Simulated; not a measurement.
Given this structure:

```xyz
8
Lattice="3.0160 3.0160 0.0000 -3.0160 3.0160 0.0000 0.0000 0.0000 4.2145" Properties=species:S:1:pos:R:3 pbc="T T T"
O     1.5080    4.5240    0.0000
Co    0.0000    0.0000    0.0000
O     0.0000    0.0000    2.1072
O    -1.5080    4.5240    0.0000
Co    1.5080    4.5240    2.1072
Co    0.0000    3.0160    0.0000
O     0.0000    3.0160    2.1072
Co   -1.5080    4.5240    2.1072
```

**Work out the structure from the coordinates.**

Its composition is CoO. Strictly the space group is I4/mmm (No. 139, within 0.01 Å). It is a distorted form of a face-centred cubic structure, space group Fm-3m (No. 225) within 0.25 Å: rock salt (NaCl type). The cell comprises 4 formula units: 4 Co, 4 O. About every O there are six Co in an octahedral arrangement at 2.11 to 2.13 Å. The neighbours of Co are six O in an octahedral arrangement at 2.11 to 2.13 Å. The bonds build a three-dimensional framework.

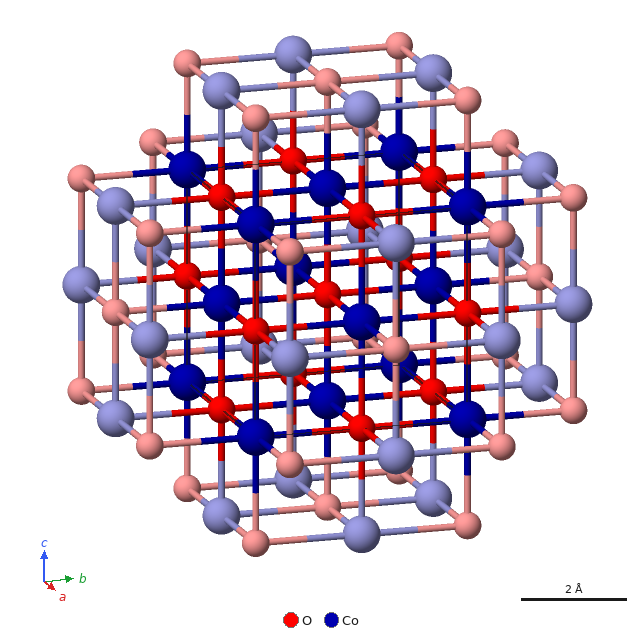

Crystal structure, ball-and-stick style, seen slightly off an axis. The parallelepiped is the drawn cell (a repeat of the simulation cell). Bonded atoms from the next cells complete the picture, in fainter colours.

The model was built from a structure based on an entry of the Crystallography Open Database. Earlier steps of the study, as a rule a relaxation of our own, may have changed the cell and positions, so they can lie some per cent off the listed ones. The program was used for an electronic-structure calculation on it.

Time and hardware: a run of the PBE single point behind this (2 atoms in its input) took 4.2 s on one thread of Intel Xeon Platinum 8259CL (Skylake/Cascade Lake). The command was `dft run input.yaml --threads 1 --pin off --max-ram 2560MiB --backend cpu --events-out ev --progress --plain --runs-dir out`. The host was shared with other jobs. The program was a development build.
